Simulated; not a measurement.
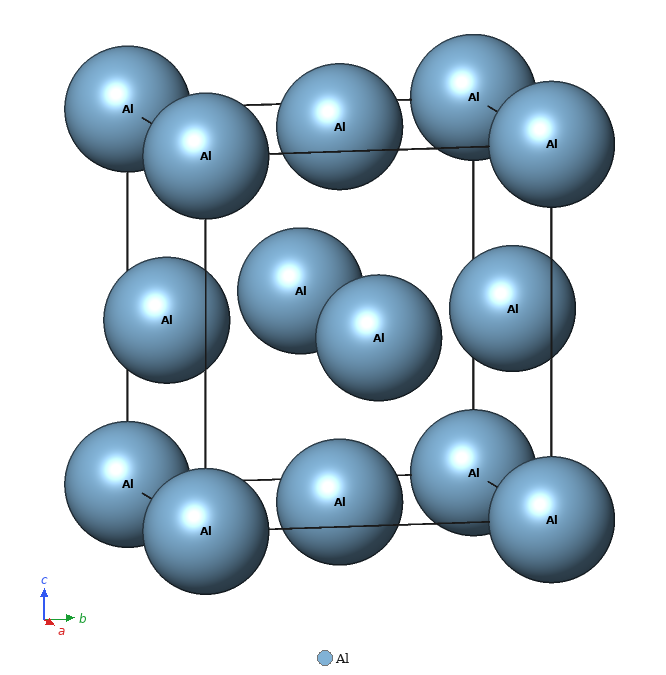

Spheres-only drawing of the structure, looking slightly off an axis. The frame is the conventional unit cell; atoms at its boundary are shown with their periodic copies.

The lattice constants are a = 3.790 Å, b = 3.983 Å, c = 4.251 Å, α = 90.00°, β = 90.00°, γ = 90.00°.

How many atoms count towards one cell?

Answer. 4 (aluminium), counting shared atoms by their share.

To which lattice type does it belong?

Answer. Face-centred orthorhombic.

What is the Hermann-Mauguin symbol of the space group?

Answer. Fmmm (No. 69), with Al on 4a.

It derives from a structure as deposited in the Crystallography Open Database. The cell was then strained or its atoms displaced on purpose. It went into a calculation with the program.

Time and hardware: the PBEsol single point behind this took 6.2 s of wall time on one thread (processor not recorded). The program was a development build.
